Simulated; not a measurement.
Run report: Al9N, geometry relaxation (part 2 of 2)

Al9N (slab, 10 atoms in the cell); DFT PBEsol, scalar-relativistic, plane waves, PAW, no spin polarisation; cutoff 420 eV, 12×12×1 k-mesh, Gaussian smearing of 0.1 eV. The structure derives from a Materials Project entry. The input holds or restrains some coordinates. It belongs to a series of runs on one base structure; here: N over the place (0/4, 1/4) of the surface cell, its height relaxed.

Geometry of the input (Å; fractional positions):
```
2.8363  0.0000  0.0000
-1.4181  2.4563  0.0000
0.0000  0.0000  37.6443
Al 0.3333  0.6667  0.2258
Al 0.0000  0.0000  0.2877
Al 0.6667  0.3333  0.3496
Al 0.0000  0.0000  0.4115
Al 0.3333  0.6667  0.4729
Al 0.0000  0.0000  0.5343
Al 0.6667  0.3333  0.5966
Al 0.0000  0.0000  0.6584
Al 0.3333  0.6667  0.7209
N  0.3333  0.9167  0.7687
```

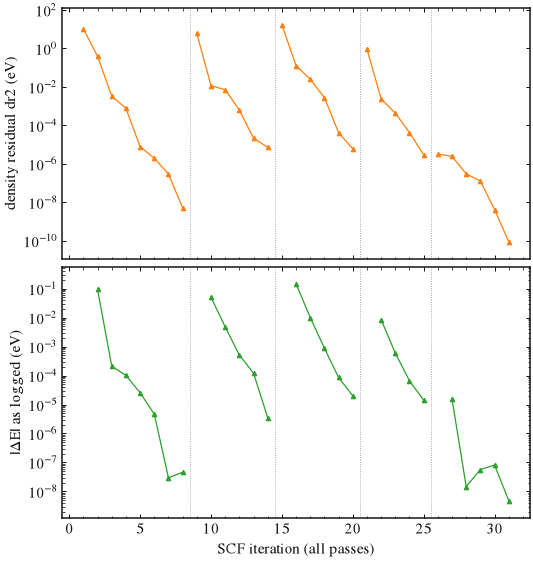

*Convergence of the self-consistent field: density residual dr2 and size of the energy change against the SCF iteration. The dotted lines part the SCF passes of the relaxation: geometry steps, rejected trials and re-solves on a re-selected basis.*

The 5 passes take 5 to 8 iterations each, 31 in all.

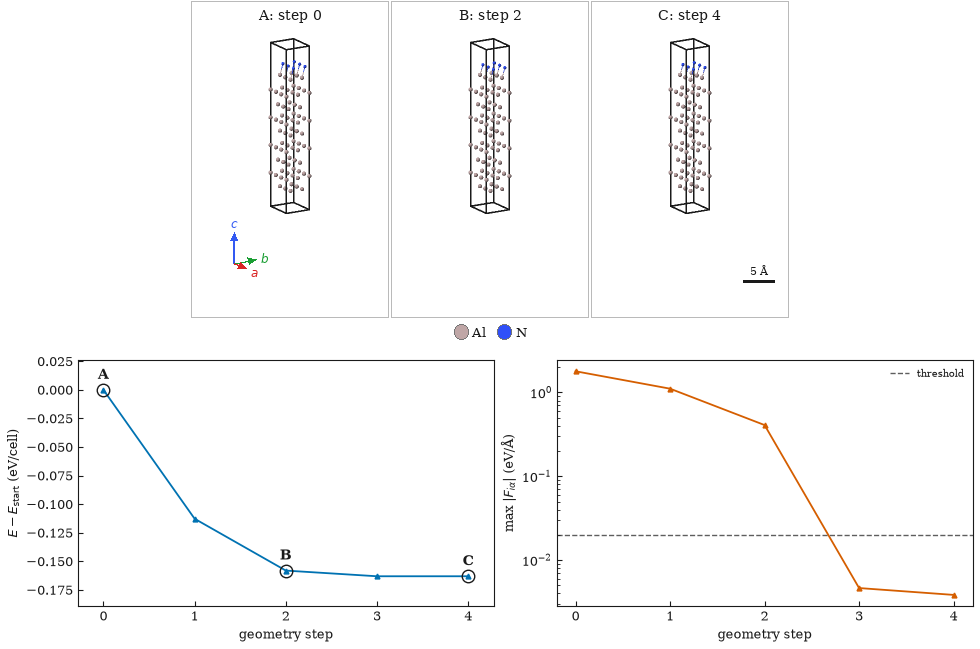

*Frames of the restrained relaxation (ball-and-stick view of the 3 × 2 repeat of the cell, with the vacuum cut short, seen slightly off an axis) above the curves, on which the letters mark them (the first geometry is step 0 here and step 1 in the log).*

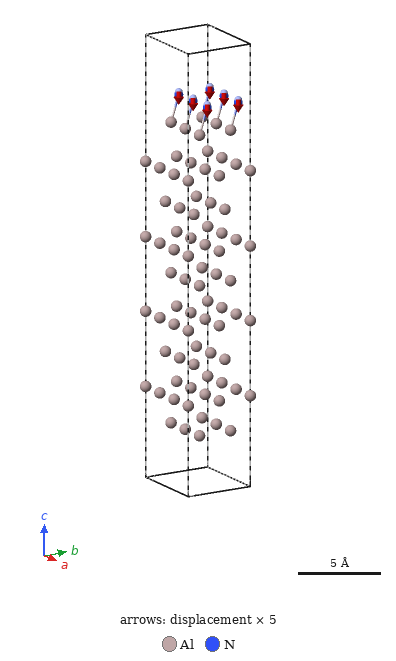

*Start (faint) and end (solid) with the displacements as red arrows, magnified 5 times (ball-and-stick view of the 3 × 2 repeat of the cell, with the vacuum cut short, seen slightly off an axis).*

N10 moves most: 0.16 Å. Al stays in place. The cell stays as it was. Among the contacts that change: Al9–N10 1.935 → 1.785 Å. The energy falls by 0.163 eV per cell of the calculation in 4 geometry steps. The largest force component left free by the constraints goes from 1.8 to 0.0038 eV/Å. (Atoms are counted from 1 in the order of the input.)

```
WARN: The output density's exchange-correlation potential varies sharply where the density is thin. Do not read a vacuum level from v_tot or v_xc, or from such a field of the output density. On a cell that repeats whose density bears no net charge and no dipole along the vacuum's axis use v_es (v_loc + v_h of the components); under efield.dipole_correction with no amplitude use v_es + v_field, which holds any external_charges[].barrier, or the levels of the report's work_function block, which leave it out; under a non-zero efield.amplitude the vacuum is tilted and has no level; on a cell that repeats and bears such a dipole with no correction it is tilted too, and efield.dipole_correction with no amplitude gives each side of its ramp a level where efield: is served; in a cell that repeats whose density bears a net charge (total_charge, or a fill off its count) it is curved and has none; of a slab under crystal.periodic whose density bears no net charge use v_es, which has a level on each side, short of where the two are joined; of another it falls or rises all the way out and has none; of a slab beside external_charges read slab_vacuum_level instead, which it has where they leave it neutral. The grid or the basis barely resolves most such structure, and the values can differ between equally converged runs; as a rule a tighter scf.convergence.dr2_threshold does not remove it. Where the density itself ripples (under the LDA too) a higher basis.ecutwfc lessens it. The files hold the spikes' plane waves up to the density's cutoff. Files: v_tot_of_output_density and the like, and their columns of v_z.tsv (output.write_potential); v_xc_of_output_density and the like, and their columns of v_comp_z.tsv (output.write_potential_components). Measured: with its Gaussian average of σ = 0.25 Å subtracted twice, the exchange-correlation potential is over 0.1 eV at 20 of the grid points where the equally averaged density (valence and model cores) is under 1e-3 e/Å³, and 0.187 eV at the most among them, at an averaged density of 2.8e-7 e/Å³. The input density's (outcome.potential() and, of a run that writes arrays, v_tot and v_xc) is over 0.1 eV, so measured, at 32 points of its own thin density, 0.228 eV at the most. See output.write_potential in the manual, Limitations
SCF converged after 6 iterations
Free energy (F): -5095.319045 eV
Harris-Foulkes:  -5095.319045 eV  (|F-HF|=5.36e-10)
Internal energy: -5095.290253 eV  (E = F + TS)
E sigma→0 (E₀):  -5095.304649 eV
Entropy (-TS):   -0.028792 eV (-2.879 meV/atom)
Fermi energy:    2.015446 eV
Dipole field:    D = -0.114150 V/Å  (p = -0.165441 e·Å, saw-weighted, corrected)
Work function:   Φ+ = 8.3933 eV   Φ− = 4.0962 eV
Levels:          The Fermi level and band energies are counted from a zero that moves with the ramp; work functions are not
--- Per-component energies (eV) ---
  E_band       = -82.703479
  E_kinetic    = 325.811722
  E_local      = -11863.852255  (includes V_loc(G=0)·N_el)
  E_nonlocal   = 141.497670
  E_hartree    = 5847.146950
  E_xc         = -410.411057
  E_vxc        = -333.299610  (∫ρ·V_xc dr)
  E_paw        = -4213.557683  (= ΣΔE_a)
  E_vpaw       = -50.108643  (= ΣTr[D̂ρ^β])
  E_aug_tail   = 0.000053  (compensation charges beyond the density's cutoff)
  E_efield     = 0.009443  (sawtooth field / dipole correction)
  E_vefield    = 2.953730  (∫n·V_field dr)
  E_ewald      = 5077.864554
  E_core_change = 0.200350  (= ΣΔE_core)
  E_smearing   = -0.028792  (= −TS)
  E_closure    = -0.000000  (closes the sum)
  Σ components = -5095.319045   (vs F -5095.319045, Δ=0.00e0)
--- Forces (eV/Å), atoms counted from 1 ---
  atom   1  Al    -0.00075258    -0.00027861    -0.02952862
  atom   2  Al    -0.00021153    -0.00176405     0.08485370
  atom   3  Al    -0.00024006    -0.00181119    -0.06035101
  atom   4  Al     0.00655908     0.00128521     0.00553746
  atom   5  Al    -0.00553525     0.00523834    -0.02040376
  atom   6  Al     0.00370607    -0.00289755     0.05359226
  atom   7  Al     0.00321614     0.00901586     0.00597401
  atom   8  Al    -0.07851830     0.00984735     0.18020828
  atom   9  Al     0.68563703    -1.18093846    -0.21603488
  atom  10  N     -0.61386090     1.16230371    -0.00384434
  max |Σ_I F_I| component: 3.11e-6 eV/Å
--- Band table (eV; the first three rows and the last of 74) ---
  k-point 0: bands = ["-12.1713", "-9.1430", "-8.8575", "-8.4609", "-7.8830", "-7.1545", "-6.3089", "-5.3079", "-4.2063", "-2.9414", "-1.7767", "-0.4786", "0.7574", "2.0929", "3.1273", "3.2851", "3.6738", "5.0684", "6.1011", "6.9893", "7.9327", "9.0449", "10.0269", "10.4510", "11.1292", "12.0042"]
  k-point 1: bands = ["-12.0773", "-8.9731", "-8.6881", "-8.2924", "-7.7156", "-6.9887", "-6.1448", "-5.1455", "-4.0463", "-2.7827", "-1.6299", "-0.3398", "0.8827", "2.1585", "2.8374", "3.1960", "3.8243", "5.2278", "6.2639", "7.1453", "8.0797", "9.1643", "10.1121", "10.2824", "10.4505", "10.6872"]
  k-point 2: bands = ["-11.8075", "-8.4646", "-8.1812", "-7.7883", "-7.2147", "-6.4926", "-5.6541", "-4.6607", "-3.5696", "-2.3126", "-1.1970", "0.0654", "1.1802", "1.7851", "2.7764", "3.0317", "4.2256", "5.6138", "6.6811", "7.1606", "7.3239", "7.6332", "7.7228", "8.3426", "8.5897", "8.9079"]
  k-point 73: bands = ["-10.3986", "-3.2107", "-3.1189", "-2.9750", "-2.8661", "-2.6956", "-2.5296", "-2.3265", "-2.0969", "-1.8347", "-1.0918", "-1.0034", "-0.4957", "-0.3398", "0.0691", "0.8758", "1.1623", "1.7937", "2.0732", "2.3347", "3.1167", "3.2456", "4.3206", "4.5149", "5.6897", "5.8862"]
--- Relaxed structure (5 steps of the walk, 5 accepted, 0 SCFs on fresh bases) ---
  F+E_penalty+E_count = -5095.31904511 eV   max|allowed force component| = 3.844e-3 eV/Å
  atoms:
    - { symbol: Al, position: [0.3333333332999999, 0.6666666667, 0.2257978033] }
    - { symbol: Al, position: [0.0, 0.0, 0.28770724059999997] }
    - { symbol: Al, position: [0.6666666667, 0.3333333333, 0.3496166779] }
    - { symbol: Al, position: [0.0, 0.0, 0.4115261153] }
    - { symbol: Al, position: [0.3333333332999999, 0.6666666667, 0.47291612369999997] }
    - { symbol: Al, position: [0.0, 0.0, 0.5342805556] }
    - { symbol: Al, position: [0.6666666667, 0.3333333333, 0.5966221374999999] }
    - { symbol: Al, position: [0.0, 0.0, 0.6583877038] }
    - { symbol: Al, position: [0.3333333332999999, 0.6666666667, 0.7209215701] }
    - { symbol: N, position: [0.3333333332999999, 0.9166666667, 0.7644443616986045] }
```

Trajectory as extended XYZ (Å, eV, eV/Å), 5 frames, from step=1 to step=5
```
10
Lattice="2.8363 0.0000 0.0000 -1.4181 2.4563 0.0000 0.0000 0.0000 37.6443" Properties=species:S:1:pos:R:3:forces:R:3 step=1 energy=-5095.15603
Al    0.0000    1.6375    8.5000    0.0000  -0.0006  -0.0183
Al    0.0000    0.0000   10.8305   -0.0019  -0.0010   0.0911
Al    1.4181    0.8188   13.1611   -0.0009  -0.0027  -0.0586
Al    0.0000    0.0000   15.4916    0.0088   0.0006  -0.0059
Al    0.0000    1.6375   17.8026   -0.0050   0.0053  -0.0231
Al    0.0000    0.0000   20.1126   -0.0015  -0.0030   0.0503
Al    1.4181    0.8188   22.4594    0.0039   0.0157   0.0023
Al    0.0000    0.0000   24.7845   -0.0716   0.0097   0.2155
Al    0.0000    1.6375   27.1386    0.1574  -0.2728   1.5367
N    -0.3545    2.2516   28.9386   -0.0890   0.2489  -1.7899
10
Lattice="2.8363 0.0000 0.0000 -1.4181 2.4563 0.0000 0.0000 0.0000 37.6443" Properties=species:S:1:pos:R:3:forces:R:3 step=2 energy=-5095.26875
Al    0.0000    1.6375    8.5000   -0.0004  -0.0005  -0.0248
Al    0.0000    0.0000   10.8305   -0.0013  -0.0014   0.0891
Al    1.4181    0.8188   13.1611   -0.0006  -0.0022  -0.0609
Al    0.0000    0.0000   15.4916    0.0080   0.0011   0.0001
Al    0.0000    1.6375   17.8026   -0.0056   0.0054  -0.0218
Al    0.0000    0.0000   20.1126    0.0007  -0.0032   0.0522
Al    1.4181    0.8188   22.4594    0.0035   0.0130   0.0040
Al    0.0000    0.0000   24.7845   -0.0753   0.0102   0.2058
Al    0.0000    1.6375   27.1386    0.3544  -0.6117   0.8653
N    -0.3545    2.2516   28.8619   -0.2833   0.5894  -1.1092
10
Lattice="2.8363 0.0000 0.0000 -1.4181 2.4563 0.0000 0.0000 0.0000 37.6443" Properties=species:S:1:pos:R:3:forces:R:3 step=3 energy=-5095.31407
Al    0.0000    1.6375    8.5000   -0.0008  -0.0002  -0.0305
Al    0.0000    0.0000   10.8305    0.0001  -0.0018   0.0835
Al    1.4181    0.8188   13.1611   -0.0001  -0.0017  -0.0597
Al    0.0000    0.0000   15.4916    0.0061   0.0012   0.0069
Al    0.0000    1.6375   17.8026   -0.0054   0.0051  -0.0202
Al    0.0000    0.0000   20.1126    0.0047  -0.0027   0.0537
Al    1.4181    0.8188   22.4594    0.0031   0.0076   0.0068
Al    0.0000    0.0000   24.7845   -0.0791   0.0093   0.1693
Al    0.0000    1.6375   27.1386    0.8116  -1.3972  -0.6175
N    -0.3545    2.2516   28.7521   -0.7400   1.3804   0.4083
10
Lattice="2.8363 0.0000 0.0000 -1.4181 2.4563 0.0000 0.0000 0.0000 37.6443" Properties=species:S:1:pos:R:3:forces:R:3 step=4 energy=-5095.31904
Al    0.0000    1.6375    8.5000   -0.0008  -0.0003  -0.0294
Al    0.0000    0.0000   10.8305   -0.0002  -0.0018   0.0847
Al    1.4181    0.8188   13.1611   -0.0002  -0.0018  -0.0602
Al    0.0000    0.0000   15.4916    0.0066   0.0013   0.0054
Al    0.0000    1.6375   17.8026   -0.0055   0.0052  -0.0204
Al    0.0000    0.0000   20.1126    0.0037  -0.0029   0.0538
Al    1.4181    0.8188   22.4594    0.0032   0.0090   0.0063
Al    0.0000    0.0000   24.7845   -0.0785   0.0098   0.1790
Al    0.0000    1.6375   27.1386    0.6855  -1.1807  -0.2146
N    -0.3545    2.2516   28.7770   -0.6138   1.1623  -0.0046
10
Lattice="2.8363 0.0000 0.0000 -1.4181 2.4563 0.0000 0.0000 0.0000 37.6443" Properties=species:S:1:pos:R:3:forces:R:3 step=5 energy=-5095.31905
Al    0.0000    1.6375    8.5000   -0.0008  -0.0003  -0.0295
Al    0.0000    0.0000   10.8305   -0.0002  -0.0018   0.0849
Al    1.4181    0.8188   13.1611   -0.0002  -0.0018  -0.0604
Al    0.0000    0.0000   15.4916    0.0066   0.0013   0.0055
Al    0.0000    1.6375   17.8026   -0.0055   0.0052  -0.0204
Al    0.0000    0.0000   20.1126    0.0037  -0.0029   0.0536
Al    1.4181    0.8188   22.4594    0.0032   0.0090   0.0060
Al    0.0000    0.0000   24.7845   -0.0785   0.0098   0.1802
Al    0.0000    1.6375   27.1386    0.6856  -1.1809  -0.2160
N    -0.3545    2.2516   28.7770   -0.6139   1.1623  -0.0038
```

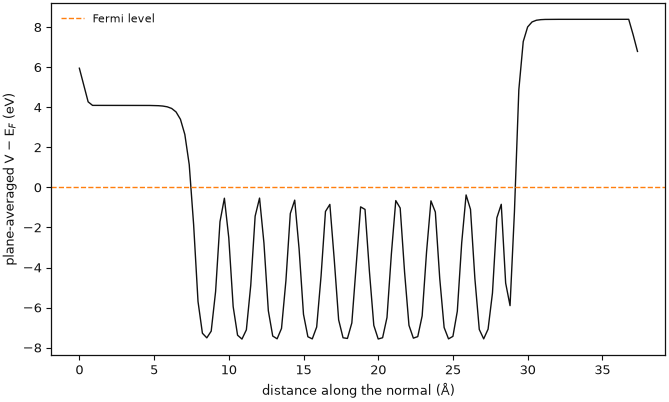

*Plane average of the electrostatic potential energy of an electron across the cell, from the Fermi level.*

The vacuum level lies 8.39 eV above the Fermi level on the upper side and 4.10 eV on the lower.

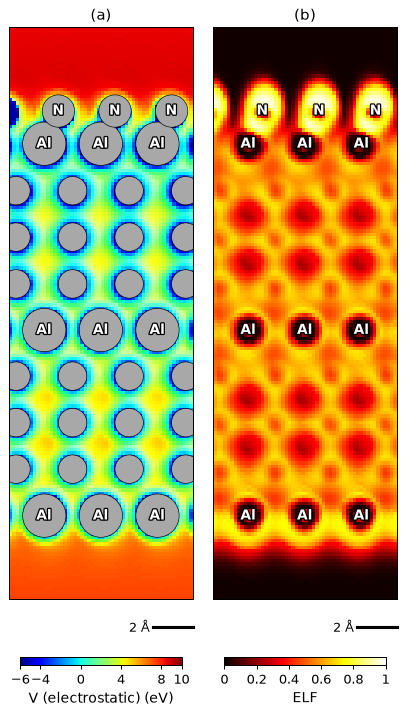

*(a) electrostatic potential energy of an electron; (b) ELF on the (100) plane of the calculation cell, a cut from vacuum to vacuum. Grey discs, where drawn, cover atomic cores.*

Atoms in the plane: Al and N. Al–N (1.79 Å): the ELF is about 0.85 at the midpoint. The fields are those of the smooth PAW valence density.

Summary

```csv
quantity,value
outcome,converged under the restraints of the input
electrons treated,32
free energy,−5095.3190 eV
"work function, top face",8.39 eV
"work function, bottom face",4.10 eV
Fermi energy,2.015 eV
gap on the k-point mesh,none (metallic)
final volume,262.26 Å³
work function (upper face),8.39 eV
"largest force (length of the vector) at the end, held atoms and coordinates included",1.383 eV/Å
hardware,"1 thread of Intel Xeon @ 2.70GHz, 189 GiB of memory available, shared host"
wall time,5.6 min
peak memory,0.75 GiB
```

Remarks

Warnings of the run: the exchange-correlation potential is rough where the density is thin.
